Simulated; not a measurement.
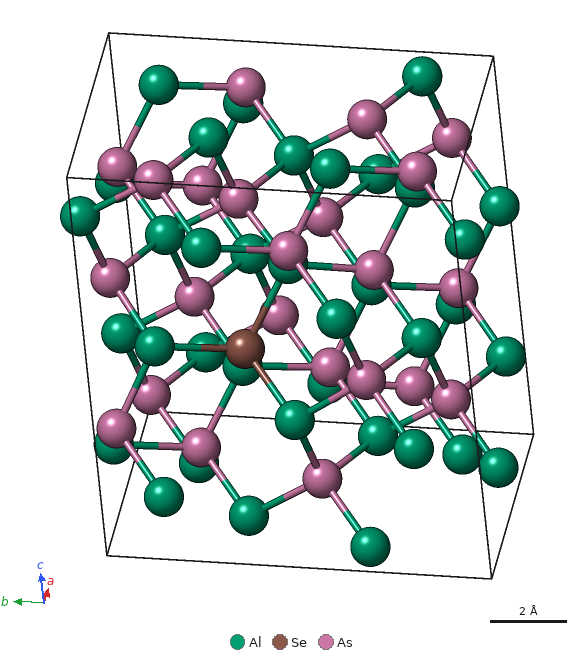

Shown here is a ball-and-stick view of the crystal, taken from a general direction. The lines enclose the simulation cell; boundary atoms appear with their images.

- The stoichiometry is Al24As23Se.
- Symmetry: R3 (No. 146), rhombohedral (trigonal R) lattice.
- In the cell are 24 Al, 23 As, 1 Se, which makes 1 formula unit.
- The Se atoms are each bonded to four Al in a tetrahedral arrangement at about 2.6 Å. Each As atom has four Al in a tetrahedral arrangement at about 2.5 Å around it.
- Neighbours within bonding distance: Al 4.
- The bonds build a three-dimensional framework.

The initial geometry was a structure listed in the Materials Project, repeated into a supercell with a point defect put in. The atoms were relaxed in a fixed cell with DFT PBE, scalar-relativistic, plane waves, PAW.

Time and hardware: a run of the PBE relaxation behind this (48 atoms in its input) took 10 s of wall time on 4 threads of Intel Xeon 6975P-C (Granite Rapids), with a peak memory of 1.3 GiB. The host was shared, so the time is rough. The program was a development build.
